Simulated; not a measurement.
Ta

Input file:

```
crystal:
  lattice:
    - [2.8879886106, 0.0, 0.0]
    - [-1.4439943053, 2.5010715026, 0.0]
    - [0.0, 0.0, 5.1181138697]
  atoms:
    - { symbol: Ta, position: [0.6666666667, 0.3333333333, 0.75] }
    - { symbol: Ta, position: [0.3333333333, 0.6666666667, 0.25] }
basis:
  ecutwfc: 500
kpoints:
  mp_grid: { grid: [12, 12, 8] }
hamiltonian:
  xc: r2scan
scf:
  occupations: { method: gaussian, width: 0.15 }
output:
  forces: true
  stress: true
  eigenvalues: true
  write_density: true
  write_potential: true
  elf: true
  volumetric_format: npy
```

Run with:

```sh
dft run input.yaml --threads 1 --pin off --max-ram 2560MiB --backend cpu --events-out ev --progress --plain --runs-dir out
```

Below, planes, directions and counts refer to the conventional cell (a = 2.89 Å, b = 2.89 Å, c = 5.12 Å, α = 90.00°, β = 90.00°, γ = 120.00°).

Space group P6₃/mmc; a cell that goes back to a database of computed crystals (as listed there, or changed since), not necessarily the ambient phase.

Method: DFT r2SCAN, scalar-relativistic, plane waves, PAW.

Question: What can the converged valence pseudo-density and electron localisation function tell about the bonding?

Answer: Ta–Ta (2.89 Å): the density is about 0.3 e/Å³ at the midpoint; the ELF is about 0.30 at the midpoint.

Question: Does the calculation make it a metal, or give it a gap?

Answer: It is metallic or semimetallic at this level of theory: no gap opens.

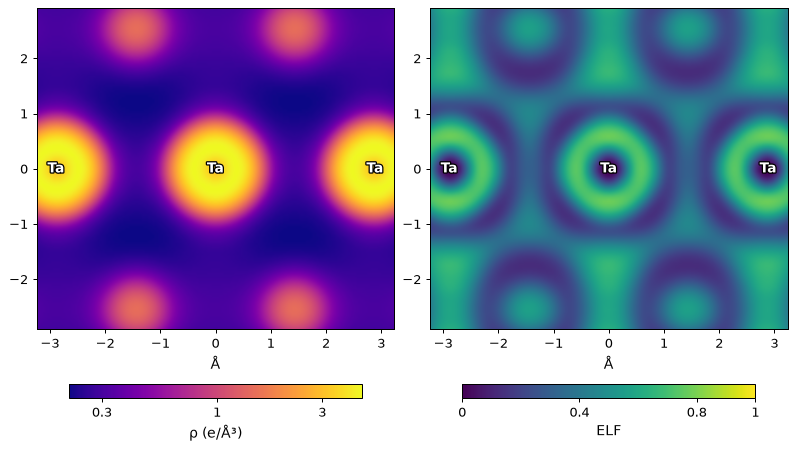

Computed valence pseudo-density and electron localisation function on the (010) plane of the conventional cell, in this order. Atoms just off the plane (Ta, 0.8 Å away) can leave unmarked features too.

Time and hardware: a run of the r2SCAN single point behind this (2 atoms in its input) took 18 s on one thread of Intel Xeon at 2.5 GHz (Skylake/Cascade Lake), with a peak memory of 0.46 GiB. The host was shared, and the program was a development build.
